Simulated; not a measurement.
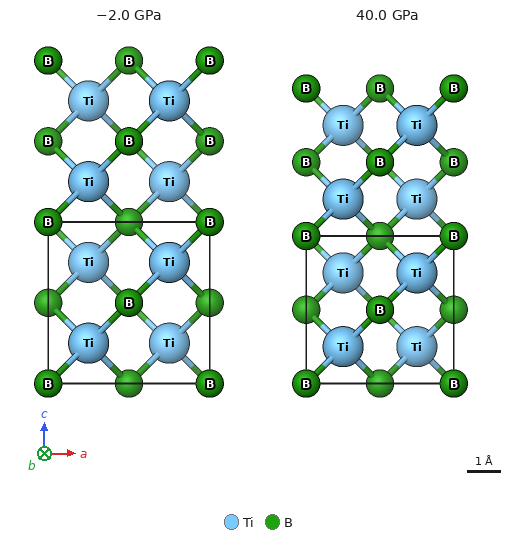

A crystal of TiB (set up in F-43m), relaxed (cell and atoms) at several target pressures. The picture shows the first and the last member. The picture is a ball-and-stick view of the conventional cell (4 times the calculation's cell), repeated 1 × 1 × 2 with one cell outlined, seen along the b axis. Lengths and directions refer to the drawn axes.

Computed with an electronic-structure code: DFT PBE, scalar-relativistic, plane waves, PAW. Set-up: plane-wave cutoff 420 eV; k-point mesh 14 × 14 × 14 at −2.0 to 10.0, 16 × 16 × 16 at 20.0 and 40.0 GPa; occupations gaussian; smearing width 0.1 eV; no spin polarisation; cell and atoms relaxed; force threshold 0.008 eV/Å.

```json
{"pressure (GPa)": "−2.0", "volume (Å³/atom)": "15.554", "a (Å)": "4.992"}
{"pressure (GPa)": "0.0", "volume (Å³/atom)": "15.250", "a (Å)": "4.960"}
{"pressure (GPa)": "2.0", "volume (Å³/atom)": "?", "a (Å)": "?"}
{"pressure (GPa)": "5.0", "volume (Å³/atom)": "14.566", "a (Å)": "4.884"}
{"pressure (GPa)": "10.0", "volume (Å³/atom)": "14.005", "a (Å)": "4.821"}
{"pressure (GPa)": "20.0", "volume (Å³/atom)": "13.113", "a (Å)": "4.716"}
{"pressure (GPa)": "40.0", "volume (Å³/atom)": "11.855", "a (Å)": "4.560"}
```

> One row is withheld. What does the calculation give there?

Murnaghan's form V = V₀(1 + B′P/B₀)^(−1/B′), with V₀ = 15.250 Å³ from the row at zero pressure, fits the other rows with B₀ = 102 GPa and B′ = 3.29 (largest miss 0.008 Å³). At 2.0 GPa it gives 15.250 × (1 + 3.29 × 2.0/102)^(−1/3.29) = 14.963 Å³ per atom. The calculation gives 14.954 Å³/atom (a = 4.927 Å). The estimate is 0.009 Å³/atom too high. From the first member to the last: B–Ti 2.162 → 1.975 Å.

The whole series:

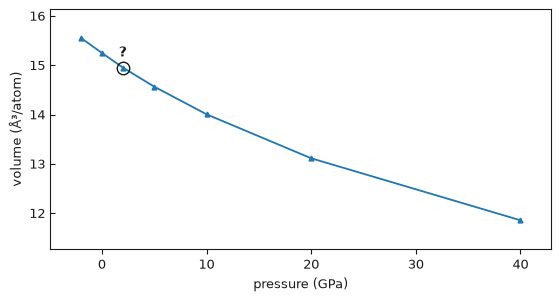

Time and hardware: 7 of the runs behind this (inputs of 2 atoms) needed 4.3 to 17 s of wall time each (median 10 s), on 1 to 2 threads of Arm Neoverse V1 (where recorded). Of these: PBE cell relaxation, 4.3 s on 2 threads. Some hosts were shared, and the program was a development build.
